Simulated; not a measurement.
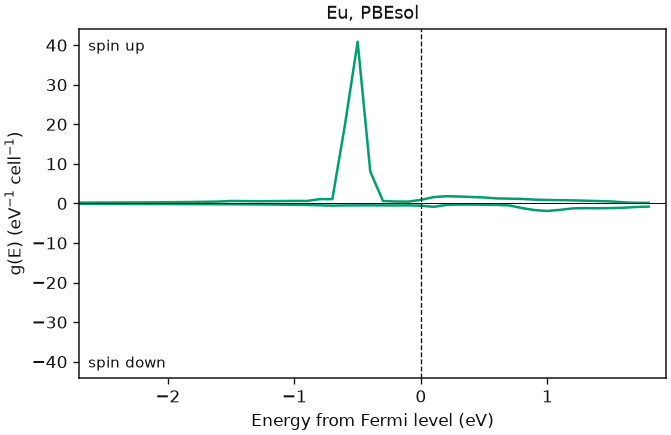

Density of states. Energies are counted from the Fermi level. Spin-down states are drawn negative.

The input:

```yaml
crystal:
  lattice:
    - [-2.303, 2.303, 2.303]
    - [2.303, -2.303, 2.303]
    - [2.303, 2.303, -2.303]
  atoms:
    - { symbol: Eu, position: [0.0, 0.0, 0.0], spin: 7.0 }
kpoints:
  mp_grid: { grid: [8, 8, 8] }
scf:
  occupations: { method: fermi_dirac, width: 0.05 }
hamiltonian:
  xc: pbesol
  pseudopotentials: { kind: all_electron, lapw: { basis_error: 0.001 } }
magnetization:
  spin_polarized: true
output:
  forces: true
  stress: true
  eigenvalues: true
  dos: { projected: false, de: 0.1, e_range: [-14, 8] }
```

System: bcc Eu, space group Im-3m, 1 atom in the primitive cell.

Level of theory: PBEsol, all-electron LAPW, collinear spin, ferromagnetic start, no spin-orbit coupling, 8×8×8 k mesh in the self-consistent step, Fermi-Dirac smearing of 0.05 eV.

What is the density of states at the Fermi level?

Answer. It is a metal. The density of states is about 1.6 per eV and cell at the Fermi level (mean within 0.1 eV) and changes fast nearby: within 0.3 eV it runs from 0.94 to 2.5 per eV and cell.

Is the cell magnetic? Give the net moment.

Answer. The two spin channels differ: the cell has a net moment of 7.4 μB, with spin up in the majority.

The density of states comes from the program's own step for it, whose mesh and broadening can differ from those of the self-consistent step. The run ends ferromagnetic, with 7.37 μB a cell. An open f shell can end in a state above the lowest. Spin-orbit coupling is left out, which matters for Eu. The k mesh is thin for a metal, so its Fermi level is uncertain.

Cost: the run behind this needed 5.3 s of wall time on 2 threads of Arm Neoverse V2, with a peak memory of 0.34 GiB. Command: `dft run input.yaml --threads 2 --pin off --max-ram 6144MiB --backend cpu --events-out ev --progress --plain --runs-dir out`. The host was shared with other jobs. The program was a development build.
